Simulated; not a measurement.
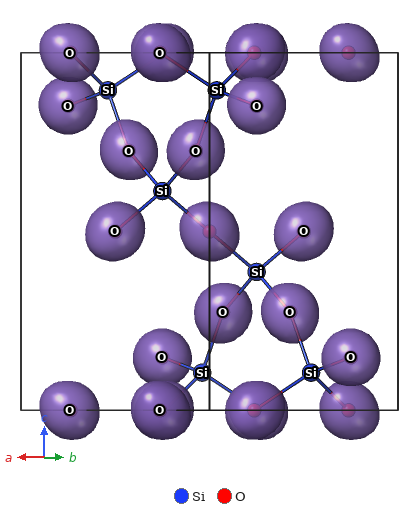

*SiO2. Isosurface of the valence pseudo-density at 1.5 e/Å³ (purple), seen along [110]. Sticks mark near contacts.*

Space group Pmma; a structure from a database of computed crystals, not necessarily the ambient phase.

Computed with an electronic-structure code, DFT, r2SCAN, plane-wave PAW, default files, scalar-relativistic.

In a PAW calculation such maps are meaningful between the atoms, not at the nuclei.

Input

```
crystal:
  lattice:
    - [5.23827461, 0.0, 0.0]
    - [0.0, 7.44058448, 0.0]
    - [0.0, 0.0, 8.12286306]
  atoms:
    - { symbol: Si, position: [0.25, 0.21134974, 0.10525569] }
    - { symbol: Si, position: [0.75, 0.78865026, 0.89474431] }
    - { symbol: Si, position: [0.75, 0.21134974, 0.89474431] }
    - { symbol: Si, position: [0.25, 0.78865026, 0.10525569] }
    - { symbol: Si, position: [0.25, 0.5, 0.38688496] }
    - { symbol: Si, position: [0.75, 0.5, 0.61311504] }
    - { symbol: O, position: [0.0, 0.26266146, 0.0] }
    - { symbol: O, position: [0.5, 0.73733854, 0.0] }
    - { symbol: O, position: [0.0, 0.73733854, 0.0] }
    - { symbol: O, position: [0.5, 0.26266146, 0.0] }
    - { symbol: O, position: [0.25, 0.0, 0.14827792] }
    - { symbol: O, position: [0.75, 0.0, 0.85172208] }
    - { symbol: O, position: [0.25, 0.32187985, 0.27441452] }
    - { symbol: O, position: [0.75, 0.67812015, 0.72558548] }
    - { symbol: O, position: [0.75, 0.32187985, 0.72558548] }
    - { symbol: O, position: [0.25, 0.67812015, 0.27441452] }
    - { symbol: O, position: [0.5, 0.5, 0.5] }
    - { symbol: O, position: [0.0, 0.5, 0.5] }
kpoints:
  mp_grid: { grid: [4, 3, 3] }
scf:
  occupations: { method: fermi_dirac, width: 0.02 }
hamiltonian:
  xc: r2scan
  pseudopotentials: { kind: paw }
output:
  forces: true
  stress: true
  populations: true
  efg: { quadrupole_moments_barn: { O: -0.02558 }, contact_densities: true }
  write_density: true
  write_potential: true
  elf: true
  volumetric_format: npy
```

Command:

```sh
dft run input.yaml --threads 1 --pin off --max-ram 2560MiB --backend cpu --events-out ev --progress --plain --runs-dir out
```

Below, planes, directions and counts refer to the conventional cell (a = 5.24 Å, b = 7.44 Å, c = 8.12 Å, α = 90.00°, β = 90.00°, γ = 90.00°).

Which contacts does the surface bridge?

At this value the density breaks into separate islands; it holds about 50 % of the electrons treated as valence. It bridges none of the near contacts. It is pinched off along the shortest Si–O (1.60 Å) contacts. On the grid the lowest density along these lines, outside the cores, is 1.1 e/Å³ (Si–O, 1.60 Å).

Does the calculation make it a metal, or give it a gap?

It is gapped, with a Kohn–Sham gap of 6.2 eV on the k-point mesh, an upper bound to the gap of this method.

Timing: the run behind this (18 atoms in its input) took 45 s of wall time on one thread of Arm Neoverse V2. The host was shared, so the time is rough. The program was a development build.
